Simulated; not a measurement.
The structure in question:

```
Ba Zn P F
1.0
     4.14577    0.00000    0.00000
     0.00000    4.14577    0.00000
     0.00000    0.00000    9.43337
Ba Zn P F
2 2 2 2
Cartesian
  2.0729 0.0000 3.1297
  0.0000 2.0729 6.3037
  2.0729 2.0729 0.0000
  0.0000 0.0000 0.0000
  0.0000 2.0729 1.4065
  2.0729 0.0000 8.0269
  2.0729 2.0729 4.7167
  0.0000 0.0000 4.7167
```

Question: What crystal do these data define?

Answer: The structure is one of BaZnPF. The structure has P4/nmm (No. 129) symmetry and a primitive tetragonal lattice. Content of the cell: 2 Ba, 2 Zn, 2 P, 2 F (Z = 2). Ba is surrounded by four P and four F (3.40 Å to P, 2.61 Å to F). The coordination shell of Zn holds four P in a tetrahedral arrangement at 2.51 Å. The P atoms are each bonded to four Ba and four Zn (3.40 Å to Ba, 2.51 Å to Zn). Each F has four Ba in a tetrahedral arrangement at 2.61 Å. With all bonds counted the structure is a three-dimensional framework. Leaving out the bonds to Ba, what remains is ZnP layers parallel to (001).

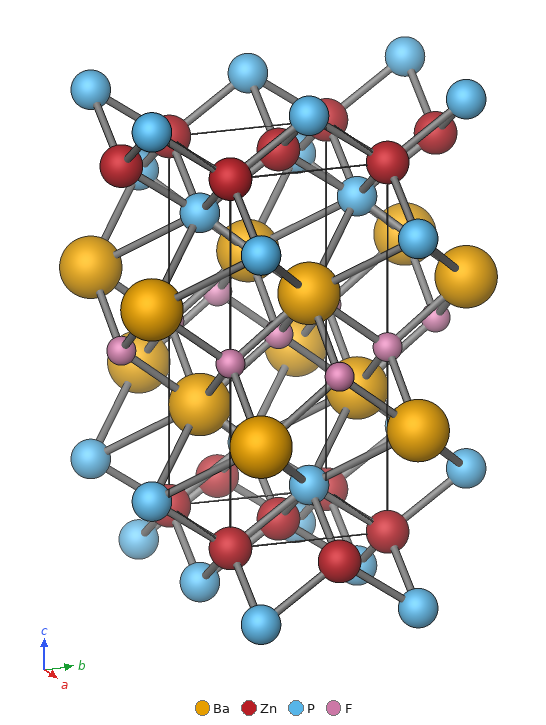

A ball-and-stick rendering, viewed slightly off an axis. The wireframe shows the conventional unit cell. Atoms of adjacent cells appear where they bond to atoms in the box.

What is drawn is a measured structure from the Crystallography Open Database, scaled to 99.2 % of the listed volume; it hasn't been relaxed. It was run through an electronic-structure code as a DFT input.

The run behind this (8 atoms in its input) took 2.5 min on 4 threads (processor not recorded). The program was a development build.
